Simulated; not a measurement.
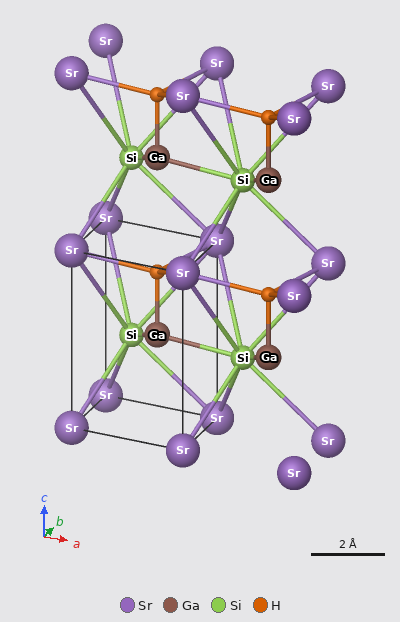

*The structure (ball-and-stick view of the cell of the calculation, repeated 2 × 1 × 2, seen at an oblique angle). An atom can appear more than once, as a periodic image.*

Band-structure calculation, with input and output: SrGaSiH (part 1 of 2)

- system: SrGaSiH (4 atoms in the cell)
- method: DFT, PBEsol, PAW with the program's default frozen-core files, scalar-relativistic, no spin polarisation

The structure derives from an entry of the Crystallography Open Database. It belongs to a series of runs on one base structure; here: PAW files in place of LAPW.

## The program's output
```
Sr: output.efg is read without spin–orbit coupling, which moves field gradients at and beside such atoms by some per cent and up to a factor of two; PAW files take it under magnetization.noncollinear and magnetization.spin_orbit
Engine: dft, x86_64-unknown-linux-gnu
Pseudopotentials: kind: paw
Pseudopotential: Sr, paw, valence charge 10, recommended cutoff 420 eV (normal), Sr.paw
Pseudopotential: Ga, paw, valence charge 13, recommended cutoff 420 eV (normal), Ga.paw
Pseudopotential: Si, paw, valence charge 4, recommended cutoff 420 eV (normal), Si.paw
Pseudopotential: H, paw, valence charge 1, recommended cutoff 420 eV (normal), H.paw
Functional definition: PBEsol
  exchange = pbesol_x
  correlation = pbesol_c
Crystal: 4 atoms, lattice volume = 75.989 Å³
Basis set: ecut = 420 eV, 1475 PW (Γ), exchange–correlation on 60×60×72 points (8 copies of the dense FFT grid, shifted against one another)
Bands: 18, of which v1, the nominal top of the filled ones, is band 14 counted from 1 (13 counted from 0)
Symmetry: 6 space group operations
Space group: P3m1 (ITA 156), of the structure as read, at distance tolerance 4.2e-5 Å
k-points: 32 of 245 (time reversal used)
Non-local potential: Sr, projectors of the file, l = 0: 3, l = 1: 2, l = 2: 2
Non-local potential: Ga, projectors of the file, l = 0: 2, l = 1: 2, l = 2: 3, l = 3: 1
Non-local potential: Si, projectors of the file, l = 0: 2, l = 1: 2, l = 2: 2
Non-local potential: H, projectors of the file, l = 0: 2, l = 1: 1
PAW form: soft (Blöchl's): semilocal exchange-correlation on the pseudo side does not see the compensation charge
PAW frozen core: Sr, regenerated for the run's functional, and the local potential with it (the file was generated under x = pbe(κ = 0.804, μ = 0.2195149727645171), c = pbe(β = 0.06672455060314922))
PAW frozen core: Ga, regenerated for the run's functional, and the local potential with it (the file was generated under x = pbe(κ = 0.804, μ = 0.2195149727645171), c = pbe(β = 0.06672455060314922))
PAW frozen core: Si, regenerated for the run's functional, and the local potential with it (the file was generated under x = pbe(κ = 0.804, μ = 0.2195149727645171), c = pbe(β = 0.06672455060314922))
PAW one-centre angular grid: Sr, 110 points (default); XC on 64 Gauss nodes
PAW one-centre angular grid: Ga, 590 points (default); XC on 64 Gauss nodes
PAW one-centre angular grid: Si, 110 points (default); XC on 64 Gauss nodes
PAW one-centre angular grid: H, 110 points (default); XC on 64 Gauss nodes
Initial density: superposition of atomic densities (neutral atoms: chi_scale 0, normalization atom), corrected by the library's trained network
Initial wavefunctions: pseudopotential atomic-orbital guess
Functional: x = pbesol(κ = 0.804, μ = 0.12345679012345678), c = pbesol(β = 0.046)
SCF iter   1: F=—  HF=-7874.374457 eV  |F-HF|=—  |Δ(HF+E_count)|=         —  Δρ=5.12e-3  dr2=2.33e-2  ethr=1.77e-3  ⟨swp⟩=7.5  Hψ=3618  notcnv=0
preconditioner: auto → Resta (q_TF=auto, 2.310 Å⁻¹)  ε∞=3.4  [insulator: Δε(μ)=0.603 eV  Ē_g=14.107 eV  σ=0.020 eV  W_gap=1.00  n_scr=20 (ndim 8)  ℏωp=21.7 eV  f_vac=0.000  D(μ)=0.00/eV (n_scr^D=0)  ε∞_Penn≈3.4]
SCF iter   2: F=—  HF=-7874.368764 eV  |F-HF|=—  |Δ(HF+E_count)|=   5.69e-3  Δρ=2.57e-3  dr2=5.92e-3  ethr=8.31e-5  ⟨swp⟩=2.3  Hψ=1152  notcnv=0
SCF iter   3: F=—  HF=-7874.367415 eV  |F-HF|=—  |Δ(HF+E_count)|=   1.35e-3  Δρ=5.39e-4  dr2=2.25e-4  ethr=2.12e-5  ⟨swp⟩=3.6  Hψ=1043  notcnv=0
SCF iter   4: F=—  HF=-7874.367326 eV  |F-HF|=—  |Δ(HF+E_count)|=   8.97e-5  Δρ=2.62e-4  dr2=5.14e-5  ethr=8.04e-7  ⟨swp⟩=2.0  Hψ=896  notcnv=0
SCF iter   5: F=—  HF=-7874.367299 eV  |F-HF|=—  |Δ(HF+E_count)|=   2.63e-5  Δρ=8.72e-5  dr2=8.74e-6  ethr=1.83e-7  ⟨swp⟩=2.0  Hψ=889  notcnv=0
SCF iter   6: F=—  HF=-7874.367300 eV  |F-HF|=—  |Δ(HF+E_count)|=   8.36e-7  Δρ=2.83e-5  dr2=9.38e-7  ethr=3.12e-8  ⟨swp⟩=2.1  Hψ=836  notcnv=0
SCF iter   7: F=-7874.367300 eV  HF=-7874.367300 eV  |F-HF|=1.13e-8  |Δ(HF+E_count)|=   9.40e-8  Δρ=5.65e-6  dr2=3.37e-8  ethr=3.57e-10  ⟨swp⟩=7.5  Hψ=4553  notcnv=0
SCF 1 converged in 7 iterations: F = -7874.367300 eV  dr2 = 3.37e-8
  greatest PAW one-centre occupation: 0.994 electrons in one spin orbital (limit 2), on the Ga atom at site 1 (counted from 0), in its partial waves of l = 2
```

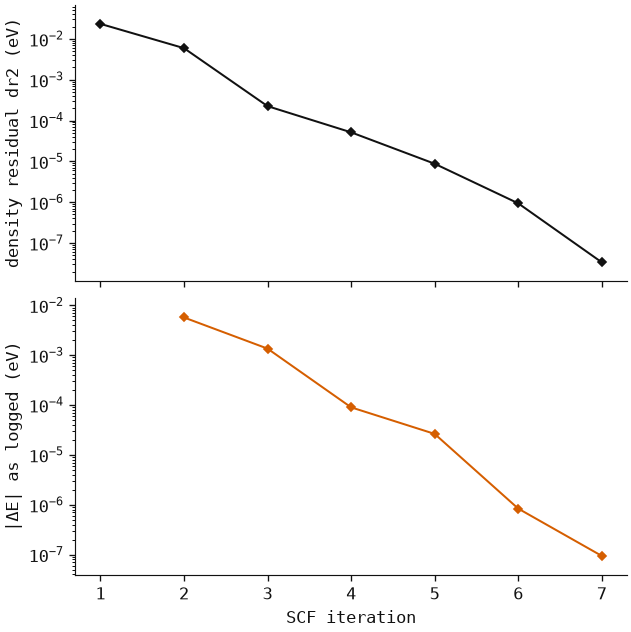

*Convergence of the self-consistent field: density residual dr2 and size of the energy change against the SCF iteration.*

The residual falls at every step.

```
NSCF: frozen V_eff on 113 k-points
SCF converged after 7 iterations
Free energy (F): -7874.367300 eV
Harris-Foulkes:  -7874.367300 eV  (|F-HF|=1.13e-8)
Internal energy: -7874.367300 eV  (E = F + TS)
E sigma→0 (E₀):  -7874.367300 eV
Fermi energy:    7.918394 eV
--- Per-component energies (eV) ---
  E_band       = -145.727530
  E_kinetic    = 413.817955
  E_local      = -2861.675791  (includes V_loc(G=0)·N_el)
  E_nonlocal   = 654.699504
  E_hartree    = 1189.740486
  E_xc         = -303.970254
  E_vxc        = -278.383098  (∫ρ·V_xc dr)
  E_paw        = -5091.971084  (= ΣΔE_a)
  E_vpaw       = -453.671720  (= ΣTr[D̂ρ^β])
  E_aug_tail   = -0.001284  (compensation charges beyond the density's cutoff)
  E_ewald      = -1876.035719
  E_core_change = 1.028886  (= ΣΔE_core)
  E_smearing   = -0.000000  (= −TS)
  E_closure    = -0.000000  (closes the sum)
  Σ components = -7874.367300   (vs F -7874.367300, Δ=0.00e0)
--- Forces (eV/Å), atoms counted from 1 ---
  atom   1  Sr    -0.00000000     0.00000000    -0.02873322
  atom   2  Ga     0.00000000    -0.00000000     0.01066511
  atom   3  Si    -0.00000000     0.00000000     0.03601470
  atom   4  H     -0.00000000     0.00000000    -0.01791593
  max |Σ_I F_I| component: 3.07e-5 eV/Å
--- Stress (GPa, compression-positive) ---
       -2.288914      -0.000000       0.000000
       -0.000000      -2.288914      -0.000000
        0.000000      -0.000000      -2.498851
  P = ⅓ Tr σ = -2.3589 GPa (-23.589 kbar)
--- PAW observables at the nuclei: V_zz in 10²¹ V/m², potentials from the cell's mean, atoms counted from 1 ---
  atom   1  Sr V_zz =    +3.455477   η = 0.0000   by run symmetry: allowed
            electrostatic potential = -5508.309097 V   contact ρ = 400382.131198 e/Å³
  atom   2  Ga V_zz =    +5.798085   η = 0.0000   by run symmetry: allowed
            electrostatic potential = -4130.600667 V   contact ρ = 187049.328685 e/Å³
  atom   3  Si V_zz =    -2.634825   η = 0.0000   by run symmetry: allowed
            electrostatic potential = -1360.327109 V   contact ρ = 12762.580970 e/Å³
  atom   4  H  V_zz =    +0.281058   η = 0.0000   by run symmetry: allowed
            electrostatic potential = -42.825095 V   contact ρ = 2.704026 e/Å³
--- Band table (eV; the first three rows and the last of 32) ---
  k-point 0: bands = ["-27.3678", "-9.5137", "-9.3245", "-9.3245", "-7.0819", "-7.0164", "-7.0164", "-6.9788", "-6.9788", "-2.3084", "3.2925", "6.0022", "7.1331", "7.1331", "8.6568", "10.9186", "10.9186", "12.0359"]
  k-point 1: bands = ["-27.3675", "-9.5360", "-9.3237", "-9.3237", "-7.0798", "-7.0169", "-7.0169", "-6.9784", "-6.9784", "-2.1279", "2.6275", "6.6557", "7.2613", "7.2613", "8.8342", "10.2359", "10.2359", "11.4709"]
  k-point 2: bands = ["-27.3670", "-9.5714", "-9.3224", "-9.3224", "-7.0763", "-7.0177", "-7.0177", "-6.9779", "-6.9779", "-1.7778", "1.7603", "7.5211", "7.5211", "7.6028", "8.9270", "9.6229", "9.6229", "10.7254"]
  k-point 31: bands = ["-27.3507", "-9.5364", "-9.4972", "-9.4561", "-7.0522", "-7.0269", "-7.0057", "-6.9782", "-6.9721", "0.1135", "1.1557", "3.7745", "4.6389", "6.4760", "10.3266", "11.3141", "11.6514", "12.3235"]
--- Löwdin populations: 4 sites ---
  site symbol       q [e]
     0     Sr      8.2689
     1     Ga     13.5248
     2     Si      4.6363
     3      H      1.3012
  spilling = 0.009601 (of n_electrons = 28.000000)
--- Bader charges: 4 sites ---
  site symbol  charge [e]  shift [e]
     0     Sr      1.3474     0.0000
     1     Ga      0.0777     0.0028
     2     Si     -0.8601     0.0034
     3      H     -0.5650     0.0006
  estimated error of the sums over rays = 7.3e-4 e
```

## File bader_charges.tsv
```
# site	symbol	x_ang	y_ang	z_ang	partial_charge_e	electrons	volume_ang3	relative_density_drop	shared_charge_e	partial_wave_shift_e
# quadrature_error_electrons = 7.3e-4
0	Sr	0.0000	0.0000	0.0000	1.34741	36.65259	19.58	-	1.34741	0.00000
1	Ga	2.0940	1.2090	2.7484	0.07771	30.92229	19.08	-	0.07771	0.00282
2	Si	0.0000	2.4180	2.2231	-0.86012	14.86012	28.65	-	-0.86012	0.00345
3	H	2.0940	1.2090	4.5178	-0.56499	1.56499	8.68	-	-0.56499	0.00063
```

## File dos.tsv
```
# E-E_F[eV]	g_bin_mean(E)[states/eV]	N(E)
# format = dft-dos/2
# fermi_ev = 7.918394
# fermi_mp_grid = 7 7 5
# fermi_mp_shift = 0 0 0
# g_bin_mean(E): the states in a bin one row spacing wide, centred on E, divided by that spacing. States that the method places at a single energy (under output.dos.method: tetrahedron, those of a tetrahedron whose four corners have one energy) are counted whole in the row whose bin holds that energy (on the edge of two bins, in the lower row). The sum of g_bin_mean over a run of rows, times the row spacing, is the number of states from half a spacing under the first of them to half a spacing over the last (a plain sum, not the trapezoid rule).
-14.000000	0.000000e0	1.800000e1
-13.800000	0.000000e0	1.800000e1
-13.600000	0.000000e0	1.800000e1
-13.400000	0.000000e0	1.800000e1
-13.200000	0.000000e0	1.800000e1
-13.000000	0.000000e0	1.800000e1
-12.800000	0.000000e0	1.800000e1
-12.600000	0.000000e0	1.800000e1
-12.400000	0.000000e0	1.800000e1
-12.200000	0.000000e0	1.800000e1
-12.000000	0.000000e0	1.800000e1
-11.800000	0.000000e0	1.800000e1
-11.600000	0.000000e0	1.800000e1
-11.400000	0.000000e0	1.800000e1
-11.200000	0.000000e0	1.800000e1
-11.000000	0.000000e0	1.800000e1
-10.800000	0.000000e0	1.800000e1
-10.600000	0.000000e0	1.800000e1
-10.400000	0.000000e0	1.800000e1
-10.200000	1.733906e-2	1.800003e1
-10.000000	2.438719e-1	1.801990e1
-9.800000	4.298876e-1	1.809075e1
-9.600000	7.232694e-1	1.820304e1
-9.400000	7.820780e-1	1.835966e1
-9.200000	8.075294e-1	1.852011e1
-9.000000	8.138339e-1	1.868087e1
-8.800000	8.803476e-1	1.884981e1
-8.600000	9.631168e-1	1.903314e1
-8.400000	1.263887e0	1.924137e1
-8.200000	1.418385e0	1.954294e1
-8.000000	8.867733e-1	1.976241e1
-7.800000	7.696807e-1	2.000000e1
-7.600000	0.000000e0	2.000000e1
-7.400000	0.000000e0	2.000000e1
-7.200000	0.000000e0	2.000000e1
-7.000000	2.086156e-2	2.000000e1
-6.800000	1.237542e0	2.010357e1
-6.600000	1.234887e0	2.037587e1
-6.400000	1.233910e0	2.062455e1
-6.200000	1.024057e0	2.085057e1
-6.000000	1.277991e0	2.106391e1
-5.800000	1.556269e0	2.136814e1
-5.600000	8.720333e-1	2.161198e1
-5.400000	6.738390e-1	2.176108e1
-5.200000	4.802952e-1	2.188247e1
-5.000000	2.645506e-1	2.195271e1
-4.800000	1.195332e-1	2.199072e1
-4.600000	4.231342e-3	2.200000e1
-4.400000	6.943239e-2	2.200000e1
-4.200000	1.553621e0	2.215111e1
-4.000000	1.207068e0	2.244280e1
-3.800000	1.746546e0	2.270028e1
-3.600000	1.704060e0	2.309632e1
-3.400000	1.270628e0	2.339285e1
-3.200000	1.155003e0	2.363046e1
-3.000000	1.117531e0	2.385188e1
-2.800000	1.222186e0	2.408345e1
-2.600000	1.320260e0	2.433958e1
-2.400000	1.383132e0	2.461013e1
-2.200000	1.447035e0	2.489297e1
-2.000000	1.300037e0	2.517815e1
-1.800000	1.101754e0	2.541116e1
-1.600000	1.712173e0	2.566193e1
-1.400000	3.023845e0	2.617136e1
-1.200000	3.483207e0	2.678458e1
-1.000000	2.897213e0	2.753594e1
-0.800000	8.486179e-1	2.784654e1
-0.600000	3.531667e-1	2.795543e1
-0.400000	8.348410e-2	2.799713e1
-0.200000	0.000000e0	2.800000e1
```

The run behind this (4 atoms in its input) took 80 s on one thread of AMD EPYC 7R43 (Zen 3), with a peak memory of 0.49 GiB. Command: `dft run input.yaml --threads 1 --pin off --max-ram 4096MiB --backend cpu --events-out ev --progress --plain --runs-dir out`. The host was shared, so the time is rough. The program was a development build.
